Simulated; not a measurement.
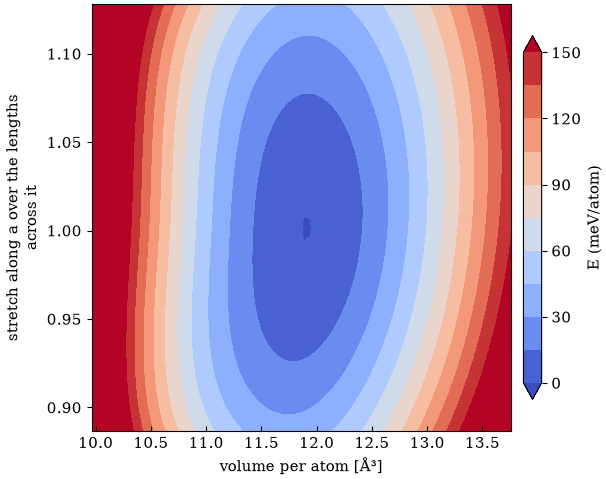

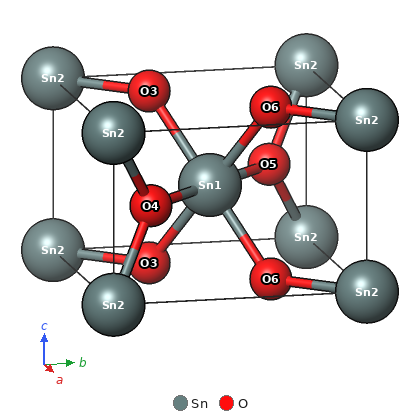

Energy landscape of SnO₂ (P4_2/mnm, No. 136; 6 atoms in the cell). 
- The energy is mapped over volume and the cell's shape.
- First axis: volume per atom. Second axis: stretch along a over the lengths across it, relative to the relaxed cell.
- Relaxed at each point: the atoms inside the fixed cell.
- The scan uses a 5 × 5 grid.
- Points are written as (first, second).
- All energies are given in meV/atom relative to the lowest grid point.
- The calculation used DFT LDA, scalar-relativistic, plane waves, PAW. Settings: cutoff 520 eV, k-mesh 6×6×10 in the order of the run's cell vectors, gaussian smearing 0.05 eV, no spin polarisation.

The picture shows filled contours, one colour for all values above the top of the scale. Between grid points the surface is interpolated. The second picture is the structure at the lowest point

Summarise what can be read from the map.

Answer. The lowest grid point is at (11.86 Å³, 1.000). It is the only kind of minimum in the scanned range. The highest grid point, (9.96 Å³, 1.128), lies 281 meV/atom above the lowest. Round the minimum the two coordinates are weakly coupled (coupling −0.13 in units of the two stiffnesses).

Grid values (meV/atom):

| second ↓, first → | 9.96 | 10.91 | 11.86 | 12.81 | 13.76 |
| --- | --- | --- | --- | --- | --- |
| 1.128 | 281 | 96 | 40 | 73 | 164 |
| 1.062 | 250 | 66 | 10 | 47 | 146 |
| 1.000 | 234 | 59 | 0 | 43 | 149 |
| 0.942 | 231 | 55 | 9 | 59 | 171 |
| 0.886 | 243 | 73 | 37 | 94 | 211 |

The input of one point:

```yaml
crystal:
  lattice:
    - [4.7222897775, 0.0, 0.0]
    - [0.0, 4.7228698889, 0.0]
    - [0.0, 0.0, 3.1904047622]
  atoms:
    - { symbol: Sn, position: [0.5, 0.5, 0.5] }
    - { symbol: Sn, position: [0.0, 0.0, 0.0] }
    - { symbol: O, position: [0.3059833077, 0.3061758397, 0.0] }
    - { symbol: O, position: [0.8059833077, 0.1938241603, 0.5] }
    - { symbol: O, position: [0.1940166923, 0.8061758397, 0.5] }
    - { symbol: O, position: [0.6940166923, 0.6938241603, 0.0] }
basis:
  ecutwfc: 520.0
kpoints:
  mp_grid: { grid: [6, 6, 10] }
hamiltonian:
  xc: lda
scf:
  occupations: { method: gaussian, width: 0.05 }
output:
  forces: true
  stress: true
  eigenvalues: true
relax:
  adjacent_minimum: "off"
  f_tol: 0.01
  max_steps: 30
```

Each point was launched as `dft run input.yaml --threads 2 --pin off --max-ram 4096MiB --backend cpu --events-out ev --progress --plain --runs-dir out`. Time for the 25 points that were run: 17 min on 2 threads of Intel(R) Xeon(R) Platinum 8375C CPU @ 2.90GHz (Ice Lake), with other jobs on the host.
